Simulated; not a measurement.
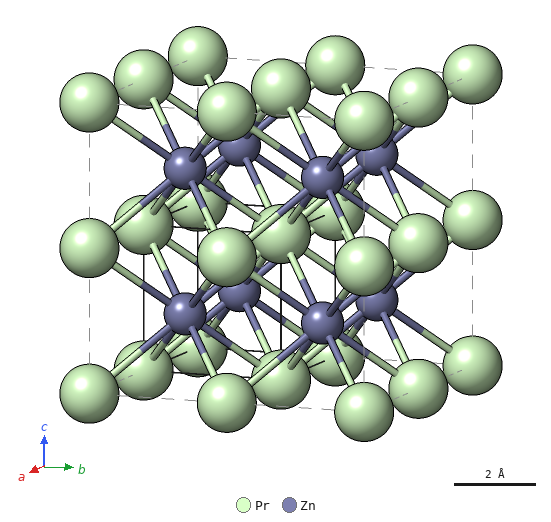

The crystal in a ball-and-stick representation, seen slightly off an axis. 2×2×2 cells are drawn; the solid outline is the conventional unit cell. Cell: a = 3.678 Å, b = 3.678 Å, c = 3.678 Å, α = 90.00°, β = 90.00°, γ = 90.00°.

Describe the crystal.

The structure is one of PrZn. The symmetry is that of Pm-3m (No. 221), on a primitive cubic lattice. Its structure type: caesium chloride (CsCl, B2) type. It has 2 atoms to the cell (1 Pr, 1 Zn). About every Pr there are eight Zn in a cubic arrangement at about 3.2 Å. Zn is coordinated by eight Pr in a cubic arrangement at about 3.2 Å. The bonds build a three-dimensional framework.

The model was built from a structure as deposited in the Crystallography Open Database. Earlier steps of the study may have refined or changed the cell and positions. It was run through an electronic-structure code as a DFT input.

Time and hardware: the run behind this (2 atoms in its input) took 2.4 min (wall time) on one thread (processor not recorded). Command: `dft run input.yaml --threads 1 --pin off --max-ram 3072MiB --backend cpu --events-out ev --progress --plain --runs-dir out`. The program was a development build.
